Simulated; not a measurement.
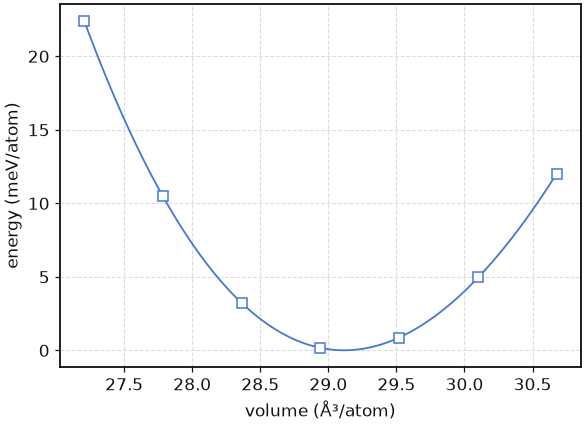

The picture above shows the energy against volume for CdSe, space group F-43m (No. 216).

Structure:
```
CELL_PARAMETERS angstrom
0.00000 3.07027 3.07027
3.07027 0.00000 3.07027
3.07027 3.07027 0.00000
ATOMIC_POSITIONS crystal
Cd 0.00000 0.00000 0.00000
Se 0.25000 0.25000 0.25000
```

Calculation: plane-wave DFT, no spin polarisation; energies at scaled volumes of the given cell, shape and fractions fixed, counted from the fit's minimum, third-order Birch-Murnaghan fit. Level: wPBEh.

| setting | value |
| --- | --- |
| k mesh | 4×4×4 |
| occupations | Fermi–Dirac |
| smearing width | 0.05 eV |
| potentials | built-in PAW |
| wave cutoff | 420 eV |
| density cutoff | 1680 eV |

From this curve and the settings, what does the calculation give for the pressure at the same points?

The pressure falls from 4.00 GPa at volume 27.21 Å³/atom to −2.36 GPa at 30.68 Å³/atom, and changes sign near 29.12 Å³/atom.

```json
{"volume (Å³/atom)": "27.21", "pressure (GPa)": "4.00"}
{"volume (Å³/atom)": "27.78", "pressure (GPa)": "2.63"}
{"volume (Å³/atom)": "28.36", "pressure (GPa)": "1.40"}
{"volume (Å³/atom)": "28.94", "pressure (GPa)": "0.30"}
{"volume (Å³/atom)": "29.52", "pressure (GPa)": "-0.69"}
{"volume (Å³/atom)": "30.10", "pressure (GPa)": "-1.57"}
{"volume (Å³/atom)": "30.68", "pressure (GPa)": "-2.36"}
```

Caveats: coarse k mesh.

Time and hardware: the wPBEh equation of state behind this (2 atoms in its input) took 75 s on 2 threads of Arm Neoverse V2. The host was shared, and the program was a development build.
